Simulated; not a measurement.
## Ac in space group Fm-3m: the states at the Fermi level

Input file:

```yaml
crystal:
  lattice:
    - [0.0, 2.6555, 2.6555]
    - [2.6555, 0.0, 2.6555]
    - [2.6555, 2.6555, 0.0]
  atoms:
    - { symbol: Ac, position: [0.0, 0.0, 0.0] }
basis:
  ecutwfc: 420
kpoints:
  mp_grid: { grid: [14, 14, 14] }
hamiltonian:
  xc: pbe
scf:
  occupations: { method: gaussian, width: 0.05 }
output:
  forces: true
  eigenvalues: true
  eigenstates:
    nscf_kmesh: { grid: [34, 34, 34] }
    top_band: c6
    de_dk: true
    localisation: false
  stress: true
checkpoint:
  write: ck
  compress: false
  write_wavefunctions: false
  write_every: 100000
```

Command:

```sh
dft run input.yaml --threads 1 --pin off --max-ram 3072MiB --backend cpu --events-out ev --progress --plain --runs-dir out
```

The calculation used an electronic-structure code, DFT PBE, scalar-relativistic, plane waves, PAW; levels and slopes on a dense k mesh at the converged density. No spin polarisation. The levels come from a k mesh of 34×34×34 points. The geometry was not relaxed (residual pressure 6 GPa).

## 1. The sheets

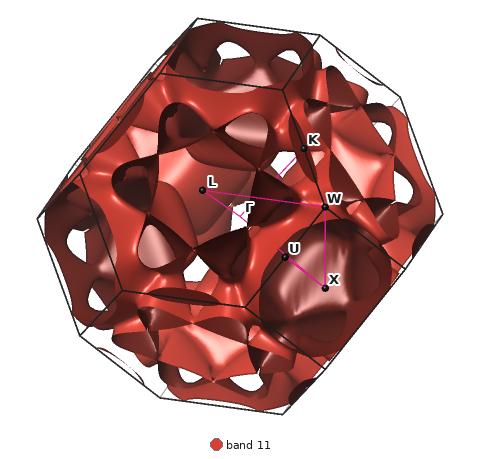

The figure shows the computed Fermi surface of this crystal. One band crosses. The brighter face of a sheet looks towards empty states.

> Summarise the topology of this Fermi surface.

One band crosses the Fermi level; this is a three-dimensional metal.

Band 11: a multiply connected open sheet, with filled and empty regions both running through the repeated zones in all directions (the band is filled at X and empty at Γ and L).

## 2. Cuts and bands

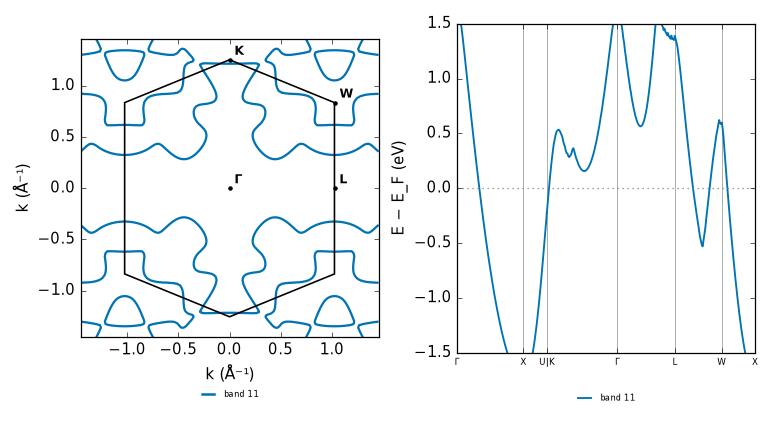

This crystal: cut through the Fermi surface in the plane through Γ, L and W, and the bands that cross the Fermi level.

> For each band, read its level at the labelled points (eV from the Fermi level).

| band | Γ | X | L |
| --- | --- | --- | --- |
| band 11 | above | below | +1.39 |

Negative values are filled states; "above" and "below" lie outside the plotted window.

## 3. Speeds

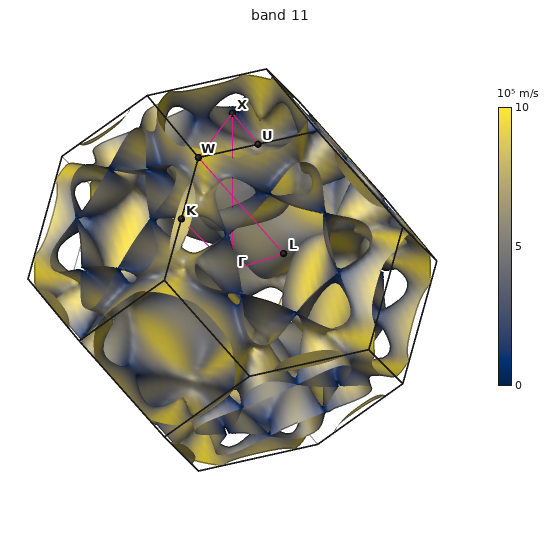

Fermi surface of this crystal, coloured by the Fermi speed.

> Give the range and mean of the Fermi speed for each band.

Band 11: 1.9 to 9.3 × 10⁵ m/s over most of the sheet, 4.8 × 10⁵ m/s on average over states.

Spin-orbit coupling is left out; with Ac it can split, shift or remove sheets. Necks and pockets thinner than about two mesh steps aren't resolved, so separate pockets may in truth be joined.

Time for the whole run: 29 s on 1 thread of Intel(R) Xeon(R) Platinum 8259CL CPU @ 2.50GHz (Skylake/Cascade Lake) (shared host), peak memory 0.65 GiB.
